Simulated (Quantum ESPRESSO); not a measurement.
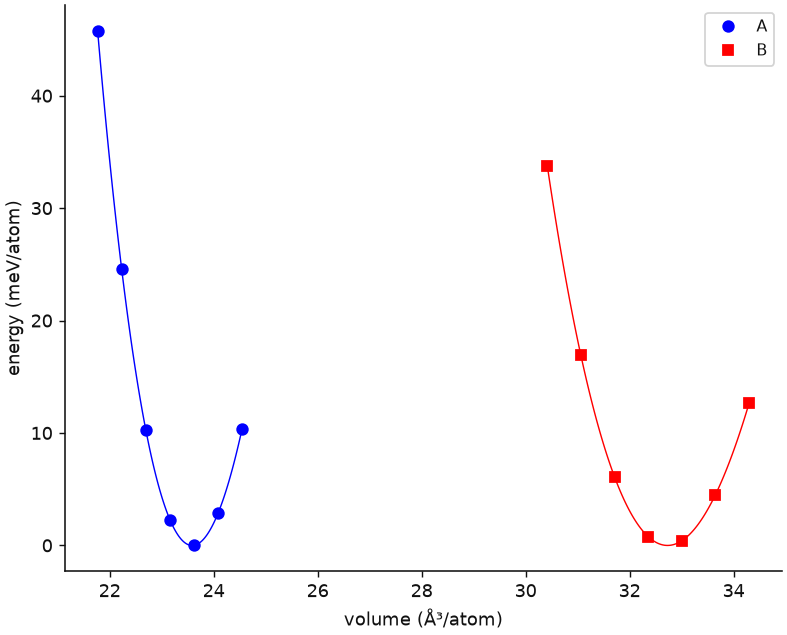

The figure compares two calculations of the energy against volume, each curve from its own zero. The first is for HfTe₂, space group P-3m1 (No. 164).

The cell holds 3 atoms.

Computed with Quantum ESPRESSO 7.5: plane-wave DFT, no spin polarisation; energies at scaled volumes of the given cell, shape and fractions fixed, counted from the fit's minimum, third-order Birch-Murnaghan fit. Level: PBE.

- k mesh: 8×8×4
- occupations: Fermi–Dirac
- smearing width: 0.05 eV
- potentials: SSSP 1.3 efficiency PBE
- wave cutoff: 816.3 eV
- density cutoff: 5987 eV

In the second, Te is replaced by S on all its sites, which gives HfS₂ in the same structure. The second calculation uses k mesh 8×8×5.

Which of A and B is the second calculation, and what did the change do?

Answer. A. The equilibrium volume falls from 32.73 to 23.59 Å³/atom (−28 %) and the bulk modulus rises from 58.4 to 91.3 GPa (+56 %).

For both, limits of the calculation: the atomic fractions, and in a volume scan the shape, are frozen while scaling, which makes layered, chain and framework solids too stiff.

V0 and the bulk modulus come from third-order Birch–Murnaghan fits.

Time and hardware: of two timed runs behind this (PBE equation of state; inputs of 3 atoms), the shorter took 8.3 min of wall time and the longer 11 min, on one thread of AMD EPYC 7R43 (Zen 3) or Arm Neoverse V1. Launch command: `OMP_NUM_THREADS=1 pw.x -in pw.in > pw.out`. The hosts were shared with other jobs.
